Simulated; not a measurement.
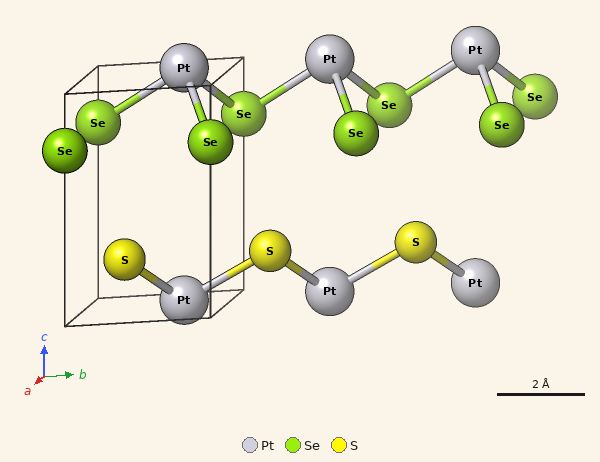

*The structure (ball-and-stick view of the cell of the calculation, repeated 1 × 3 × 1, seen slightly off an axis).*

Near neighbours in the crystal (not all of them lie inside the picture): Pt has 3 S at 2.40 Å and 3 Se at 2.47 Å; Se has 3 Pt at 2.47 Å; S has 3 Pt at 2.40 Å.

Band-structure calculation, with input and output: PtSeS (part 1 of 2)

PtSeS (3 atoms in the cell), computed with DFT, HSE06, plane waves, PAW, no spin polarisation (unnamed code).

The structure derives from a Materials Project entry. The geometry comes from this level: r2scan-rvv10 (a point of a series of strains). It belongs to a series of runs on one base structure; here: epitaxial_xy strain -2.6%. Figures and captions count atoms from 1; the log counts them from 0 in places.

### The program's output
```
Warning: output.stress: scf.convergence.dr2_threshold = 1e-7 eV (the SCF's general default) is looser than the 3e-10 eV advised for a printed stress (1e-10 eV for each atom of the cell: 3). What an SCF threshold leaves in a stress goes as its square root, and in the free energy as the threshold itself, and one threshold admits the most on a small cell: of the crystals measured, under no hybrid functional and no lock of the moments, on runs that ended without the residual-converged pass, on stresses that held no estimate of that error, the worst erred by over 100 MPa in a component at 1e-7 eV an atom and by under 5 at 1e-10. Set scf.convergence.dr2_threshold to 3e-10 eV or tighter. The threshold is an SCF's pass mark: one that does not reach it within its budget of iterations ends unconverged, or closes short of it on a stop that the run arms, and scf.convergence.dr2_threshold's page says what that costs each kind of run
Warning: output.stress: scf.exx.energy_threshold = 1e-6 eV is looser than the 3e-8 eV advised for a stress under a hybrid functional (1e-8 eV for each atom of the cell: 3). Every SCF of the exchange loop can meet its threshold on dr2 while the loop round them stops early: no threshold on dr2 bounds what that leaves in the stress. Set scf.exx.energy_threshold to 3e-8 eV or tighter. The threshold is the loop's pass mark: a loop that does not reach it within its budget of cycles ends unconverged, and scf.exx.energy_threshold's page has the law
scf.n_extra_bands = 4 over 20 filled bands (N_el = 40.0): the run solves 24 bands
Engine: dft, x86_64-unknown-linux-gnu
Pseudopotentials: kind: paw
Pseudopotential: Pt, paw, valence charge 18, recommended cutoff 420 eV (normal), Pt.paw
Pseudopotential: Se, paw, valence charge 16, recommended cutoff 420 eV (normal), Se.paw
Pseudopotential: S, paw, valence charge 6, recommended cutoff 420 eV (normal), S.paw
Functional definition: HSE06
  parameter a = 0.25
  parameter omega = 0.11/bohr
  exchange = pbe_x - a*pbe_x_sr(omega) + a*exact_x_sr(omega)
  correlation = pbe_c
davidson cushion auto → on  (no smearing: the cushion is to keep the highest requested band from converging to the state above it; pin scf.eigensolver.cushion to override)
Crystal: 3 atoms, lattice volume = 59.942 Å³
Basis set: ecut = 420 eV, 1153 PW (Γ), exchange–correlation on 48×48×80 points (8 copies of the dense FFT grid, shifted against one another)
Bands: 24, of which v1, the nominal top of the filled ones, is band 20 counted from 1 (19 counted from 0)
Symmetry: 6 space group operations
Space group: P3m1 (ITA 156), of the structure as read, at distance tolerance 3.9e-5 Å
k-points: 24 of 144 (time reversal used)
Non-local potential: Pt, projectors of the file, l = 0: 3, l = 1: 2, l = 2: 2, l = 3: 1
Non-local potential: Se, projectors of the file, l = 0: 2, l = 1: 2, l = 2: 3, l = 3: 1
Non-local potential: S, projectors of the file, l = 0: 2, l = 1: 2, l = 2: 2
PAW form: soft (Blöchl's): semilocal exchange-correlation on the pseudo side does not see the compensation charge
PAW frozen core: Pt, regenerated for the run's functional, and the local potential with it (the file was generated under x = pbe(κ = 0.804, μ = 0.2195149727645171), c = pbe(β = 0.06672455060314922))
PAW frozen core: Se, regenerated for the run's functional, and the local potential with it (the file was generated under x = pbe(κ = 0.804, μ = 0.2195149727645171), c = pbe(β = 0.06672455060314922))
PAW frozen core: S, regenerated for the run's functional, and the local potential with it (the file was generated under x = pbe(κ = 0.804, μ = 0.2195149727645171), c = pbe(β = 0.06672455060314922))
PAW one-centre angular grid: Pt, 590 points (default); XC on 64 Gauss nodes
PAW one-centre angular grid: Se, 590 points (default); XC on 64 Gauss nodes
PAW one-centre angular grid: S, 110 points (default); XC on 64 Gauss nodes
Initial density: superposition of atomic densities (neutral atoms: chi_scale 0, normalization atom), corrected by the library's trained network
Initial wavefunctions: pseudopotential atomic-orbital guess
Functional: x = pbe(κ = 0.804, μ = 0.2195149727645171), c = pbe(β = 0.06672455060314922), warm-up for x = pbe(κ = 0.804, μ = 0.2195149727645171) + 0.25 (exact − pbe) at short range (hse, ω = 0.20786987370883472 Å⁻¹), c = pbe(β = 0.06672455060314922); HSE06 as pw.x's `hse` composes it (authors' and Libxc's form: `xc: wpbeh`)
SCF iter   1: F=—  HF=-18895.146697 eV  |F-HF|=—  |Δ(HF+E_count)|=         —  Δρ=5.25e-3  dr2=1.73e-2  ethr=1.77e-3  ⟨swp⟩=8.4  Hψ=2512  notcnv=0
preconditioner: auto → none  [insulator: Δε(μ)=0.638 eV  Ē_g=9.483 eV  n_scr=22 (ndim 8)  ℏωp=22.5 eV  f_vac=0.041]
SCF iter   2: F=—  HF=-18895.149303 eV  |F-HF|=—  |Δ(HF+E_count)|=   2.61e-3  Δρ=4.47e-3  dr2=2.68e-2  ethr=4.32e-5  ⟨swp⟩=4.2  Hψ=1674  notcnv=0  defer=2
iter 3 solved again at ethr=2.48e-6 eV; its pass at ethr=4.32e-5 eV (dr2=9.92e-4 eV) is discarded
SCF iter   3: F=—  HF=-18895.144608 eV  |F-HF|=—  |Δ(HF+E_count)|=   4.70e-3  Δρ=1.34e-3  dr2=1.00e-3  ethr=2.48e-6  ⟨swp⟩=2.9  Hψ=2779  notcnv=0
SCF iter   4: F=—  HF=-18895.144617 eV  |F-HF|=—  |Δ(HF+E_count)|=   8.99e-6  Δρ=4.66e-4  dr2=5.16e-5  ethr=2.48e-6  ⟨swp⟩=3.0  Hψ=1372  notcnv=0
SCF iter   5: F=-18895.144657 eV  HF=-18895.144665 eV  |F-HF|=8.09e-6  |Δ(HF+E_count)|=   4.82e-5  Δρ=1.16e-4  dr2=1.31e-5  ethr=1.29e-7  ⟨swp⟩=3.0  Hψ=1595  notcnv=0
SCF 1 stopped early in 5 iterations: F = -18895.144657 eV  dr2 = 1.31e-5
  greatest PAW one-centre occupation: 1.000 electrons in one spin orbital (limit 2), on the Pt atom at site 0 (counted from 0), in its partial waves of l = 0
Initial density: handed on by an earlier stage of this run
Initial wavefunctions: those handed on with the density
Functional: x = pbe(κ = 0.804, μ = 0.2195149727645171) + 0.25 (exact − pbe) at short range (hse, ω = 0.20786987370883472 Å⁻¹), c = pbe(β = 0.06672455060314922); HSE06 as pw.x's `hse` composes it (authors' and Libxc's form: `xc: wpbeh`)
Exchange kernel: α = 0.2500, screened, ω = 0.2079 Å⁻¹, Wigner–Seitz truncation, v(0) = 1046.0086 eV·Å³, q-mesh 6×6×4, nearest image of the exchange supercell L = 21.29 Å, pair-density grid 18×18×25, without the augmentation charges, whose exchange is taken in its separable form by FFT convolution over the k-point mesh (sized by the pseudopotential files, 24×24×40 at the most), smooth part of the exact exchange by density-matrix convolution
Frozen-core exchange: fock
SCF iter   1: F=—  HF=-18899.444793 eV  |F-HF|=—  |Δ(HF+E_count)|=         —  Δρ=7.04e-3  dr2=1.25e-2  ethr=3.27e-7  ⟨swp⟩=7.8  Hψ=3164  notcnv=0
preconditioner: auto → none  [insulator: Δε(μ)=1.046 eV  Ē_g=10.996 eV  n_scr=22 (ndim 8)  ℏωp=22.5 eV  f_vac=0.047]
SCF iter   2: F=—  HF=-18899.437654 eV  |F-HF|=—  |Δ(HF+E_count)|=   7.14e-3  Δρ=3.21e-3  dr2=2.59e-3  ethr=3.27e-7  ⟨swp⟩=4.0  Hψ=2307  notcnv=0
SCF iter   3: F=—  HF=-18899.437288 eV  |F-HF|=—  |Δ(HF+E_count)|=   3.67e-4  Δρ=9.40e-4  dr2=2.25e-3  ethr=3.27e-7  ⟨swp⟩=4.0  Hψ=2035  notcnv=0
SCF iter   4: F=—  HF=-18899.451359 eV  |F-HF|=—  |Δ(HF+E_count)|=   1.41e-2  Δρ=1.74e-3  dr2=7.87e-4  ethr=3.27e-7  ⟨swp⟩=4.5  Hψ=2343  notcnv=0
SCF iter   5: F=—  HF=-18899.451166 eV  |F-HF|=—  |Δ(HF+E_count)|=   1.92e-4  Δρ=2.83e-4  dr2=9.65e-5  ethr=3.27e-7  ⟨swp⟩=3.4  Hψ=1751  notcnv=0
SCF iter   6: F=—  HF=-18899.451687 eV  |F-HF|=—  |Δ(HF+E_count)|=   5.21e-4  Δρ=4.64e-4  dr2=1.46e-4  ethr=4.64e-8  ⟨swp⟩=4.3  Hψ=2037  notcnv=0
SCF iter   7: F=—  HF=-18899.451657 eV  |F-HF|=—  |Δ(HF+E_count)|=   3.01e-5  Δρ=9.96e-5  dr2=1.41e-5  ethr=4.64e-8  ⟨swp⟩=4.0  Hψ=1695  notcnv=0
SCF iter   8: F=-18899.451655 eV  HF=-18899.451655 eV  |F-HF|=2.74e-7  |Δ(HF+E_count)|=   2.10e-6  Δρ=2.30e-5  dr2=3.73e-6  ethr=2.65e-8  ⟨swp⟩=3.0  Hψ=1326  notcnv=0
SCF 2 stopped early in 8 iterations: F = -18899.451655 eV  dr2 = 3.73e-6
  Residual-converged pass: ⟨swp⟩=3.9  Hψ=1787  notcnv=0  max |occ|·‖R‖ = 6.6e-6 eV (tolerance 6.7e-6 eV)  dr2=3.72e-6  dr2_onsite=5.92e-8  max |Δocc| = 0.0e0
hybrid outer 1: dexx = +1.762e-2 eV, tail = 1.14e-4 eV
Exchange kernel: α = 0.2500, screened, ω = 0.2079 Å⁻¹, Wigner–Seitz truncation, v(0) = 1046.0086 eV·Å³, q-mesh 6×6×4, nearest image of the exchange supercell L = 21.29 Å, pair-density grid 18×18×25, without the augmentation charges, whose exchange is taken in its separable form by FFT convolution over the k-point mesh (sized by the pseudopotential files, 24×24×40 at the most), smooth part of the exact exchange by density-matrix convolution
Frozen-core exchange: fock
SCF iter   1: F=—  HF=-18899.451904 eV  |F-HF|=—  |Δ(HF+E_count)|=         —  Δρ=1.17e-4  dr2=3.55e-6  ethr=1.43e-6  ⟨swp⟩=3.1  Hψ=1329  notcnv=0
preconditioner: auto → none  [insulator: Δε(μ)=1.135 eV  Ē_g=11.019 eV  n_scr=22 (ndim 8)  ℏωp=22.5 eV  f_vac=0.049]
SCF iter   2: F=—  HF=-18899.451904 eV  |F-HF|=—  |Δ(HF+E_count)|=   3.71e-7  Δρ=2.84e-5  dr2=3.72e-7  ethr=8.01e-9  ⟨swp⟩=4.0  Hψ=1928  notcnv=0
SCF iter   3: F=—  HF=-18899.451906 eV  |F-HF|=—  |Δ(HF+E_count)|=   1.49e-6  Δρ=2.01e-5  dr2=1.40e-7  ethr=2.81e-10  ⟨swp⟩=4.7  Hψ=1945  notcnv=0  defer=5
SCF iter   4: F=—  HF=-18899.451906 eV  |F-HF|=—  |Δ(HF+E_count)|=   2.92e-8  Δρ=2.38e-6  dr2=1.04e-8  ethr=2.81e-10  ⟨swp⟩=2.7  Hψ=1292  notcnv=0
SCF iter   5: F=—  HF=-18899.451906 eV  |F-HF|=—  |Δ(HF+E_count)|=   5.45e-8  Δρ=3.10e-6  dr2=4.97e-9  ethr=3.82e-12  ⟨swp⟩=5.2  Hψ=2197  notcnv=0  defer=7
SCF iter   6: F=-18899.451906 eV  HF=-18899.451906 eV  |F-HF|=5.09e-11  |Δ(HF+E_count)|=   1.44e-9  Δρ=5.59e-7  dr2=4.57e-10  ethr=3.82e-12  ⟨swp⟩=3.1  Hψ=1751  notcnv=0
SCF 3 converged in 6 iterations: F = -18899.451906 eV  dr2 = 4.57e-10
  Residual-converged pass: ⟨swp⟩=2.1  Hψ=1179  notcnv=0  max |occ|·‖R‖ = 4.8e-7 eV (tolerance 5.4e-7 eV)  dr2=4.58e-10  dr2_onsite=3.04e-11  max |Δocc| = 0.0e0
hybrid outer 2: dexx = +2.454e-6 eV, tail = 6.21e-8 eV, Δε = 2.21e-3 eV (about 7.20e-5 eV left of the loop's levels), ΔF = 1.05e-2 eV/Å (tail 1.59e-3)
Exchange kernel: α = 0.2500, screened, ω = 0.2079 Å⁻¹, Wigner–Seitz truncation, v(0) = 1046.0086 eV·Å³, q-mesh 6×6×4, nearest image of the exchange supercell L = 21.29 Å, pair-density grid 18×18×25, without the augmentation charges, whose exchange is taken in its separable form by FFT convolution over the k-point mesh (sized by the pseudopotential files, 24×24×40 at the most), smooth part of the exact exchange by density-matrix convolution
Frozen-core exchange: fock
SCF iter   1: F=—  HF=-18899.451906 eV  |F-HF|=—  |Δ(HF+E_count)|=         —  Δρ=4.69e-6  dr2=4.25e-9  ethr=7.76e-10  ⟨swp⟩=4.1  Hψ=1426  notcnv=0
SCF iter   2: F=-18899.451906 eV  HF=-18899.451906 eV  |F-HF|=5.46e-11  |Δ(HF+E_count)|=  6.33e-10  Δρ=7.78e-7  dr2=4.69e-10  ethr=7.82e-12  ⟨swp⟩=3.7  Hψ=1650  notcnv=0
SCF 4 converged in 2 iterations: F = -18899.451906 eV  dr2 = 4.69e-10
  Residual-converged pass: ⟨swp⟩=3.0  Hψ=1313  notcnv=0  max |occ|·‖R‖ = 9.5e-7 eV (tolerance 9.5e-7 eV)  dr2=4.68e-10  dr2_onsite=2.48e-11  max |Δocc| = 0.0e0
```

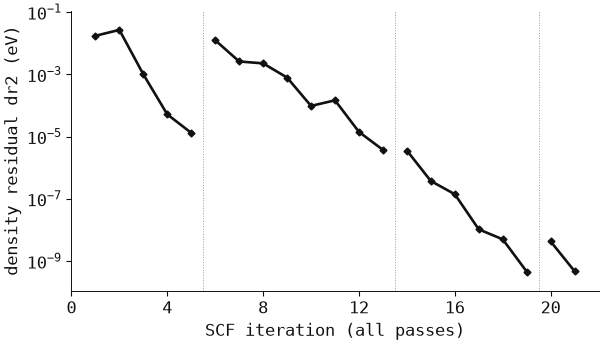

*Convergence of the self-consistent field: density residual dr2 against the SCF iteration. The run starts with a semilocal functional; after that each stretch between dotted lines is one SCF of the hybrid functional between two exact rebuilds of the exchange operator by the outer loop. Early passes are stopped at a loose threshold.*

The passes take 5, 8, 6 and 2 iterations.

```
hybrid outer 3: dexx = +2.436e-9 eV, tail = 1.03e-9 eV, Δε = 1.18e-4 eV (about 1.89e-5 eV left of the loop's levels), ΔF = 3.64e-4 eV/Å (tail 2.63e-4)
NSCF: frozen V_eff on 9 k-points
hybrid SCF converged: 3 outer / 16 inner (+5 warm-up), last move |dexx| = 2.44e-9 eV, tail = 1.03e-9 eV
Stability not checked: this state was not tested for a lower state beside it, because the functional holds exact exchange (a hybrid, or Hartree-Fock), whose exchange loop this test does not read (fock_operator; see scf.lower_state_search)
Free energy (F): -18899.451906 eV
Frozen-core exchange: fock
Harris-Foulkes:  -18899.451906 eV  (|F-HF|=5.46e-11)
Internal energy: -18899.451906 eV  (E = F + TS)
E sigma→0 (E₀):  -18899.451906 eV
Fermi energy:    10.892702 eV
--- Per-component energies (eV) ---
  E_band       = -768.805169
  E_kinetic    = 862.137830
  E_local      = -5525.541329  (includes V_loc(G=0)·N_el)
  E_nonlocal   = -367.363004
  E_hartree    = 2462.689826
  E_xc         = -370.481141
  E_vxc        = -388.940610  (∫ρ·V_xc dr)
  E_exx        = -143.358057  (= α·E_x^exact, valence–valence)
  E_paw        = -11917.254966  (= ΣΔE_a)
  E_vpaw       = 12.238510  (= ΣTr[D̂ρ^β])
  E_aug_tail   = -0.000411  (compensation charges beyond the density's cutoff)
  E_ewald      = -3897.088533
  E_core_change = -3.192121  (= ΣΔE_core)
  E_smearing   = -0.000000  (= −TS)
  E_closure    = -0.000000  (closes the sum)
  Σ components = -18899.451906   (vs F -18899.451906, Δ=0.00e0)
--- Forces (eV/Å), atoms counted from 1 ---
  atom   1  Pt     0.00000000    -0.00000000    -0.02429777
  atom   2  Se    -0.00000000     0.00000000     0.36969513
  atom   3  S      0.00000000    -0.00000000    -0.34537312
  max |Σ_I F_I| component: 2.42e-5 eV/Å
--- Stress (GPa, compression-positive) ---
        3.958850      -0.000000       0.000000
       -0.000000       3.958850      -0.000000
        0.000000      -0.000000      -0.358873
  P = ⅓ Tr σ = 2.5196 GPa (25.196 kbar)
--- Band table (eV; the first three rows and the last of 24) ---
  k-point 0: bands = ["-92.8142", "-45.7039", "-45.7039", "-45.6910", "-41.0822", "-41.0822", "-41.0489", "-41.0489", "-41.0355", "-5.7315", "-3.0722", "3.2066", "4.0941", "4.0941", "6.3819", "6.3819", "7.9450", "10.2230", "10.2230", "10.8927", "13.8087", "13.8087", "16.4791", "17.0602"]
  k-point 1: bands = ["-92.8142", "-45.7040", "-45.7040", "-45.6910", "-41.0822", "-41.0822", "-41.0489", "-41.0489", "-41.0355", "-5.5897", "-3.3957", "3.7382", "4.1040", "4.1040", "6.3753", "6.3753", "7.9694", "10.0251", "10.1208", "10.1208", "14.0366", "14.0366", "16.7497", "18.0006"]
  k-point 2: bands = ["-92.8142", "-45.7040", "-45.7040", "-45.6909", "-41.0822", "-41.0822", "-41.0489", "-41.0489", "-41.0355", "-5.4076", "-3.7410", "4.1140", "4.1140", "4.3406", "6.3688", "6.3688", "8.0308", "9.1319", "10.0256", "10.0256", "14.2710", "14.2710", "17.1121", "18.9096"]
  k-point 23: bands = ["-92.8139", "-45.7177", "-45.7161", "-45.6865", "-41.0820", "-41.0813", "-41.0493", "-41.0483", "-41.0346", "-3.5069", "-3.3966", "4.0190", "4.1519", "4.2532", "6.0056", "6.2163", "6.6368", "7.0670", "8.3998", "8.5523", "13.2875", "13.9269", "18.7900", "19.1207"]
```

Run time: the HSE06 single point behind this (3 atoms in its input) took 1.8 min of wall time on 4 threads of Intel Xeon at 2.7 GHz, with a peak memory of 1.9 GiB. Command: `dft run input.yaml --threads 4 --pin off --max-ram 4608MiB --backend cpu --events-out ev --progress --plain --runs-dir out`. The host was shared with other jobs. The unnamed code was a development build.
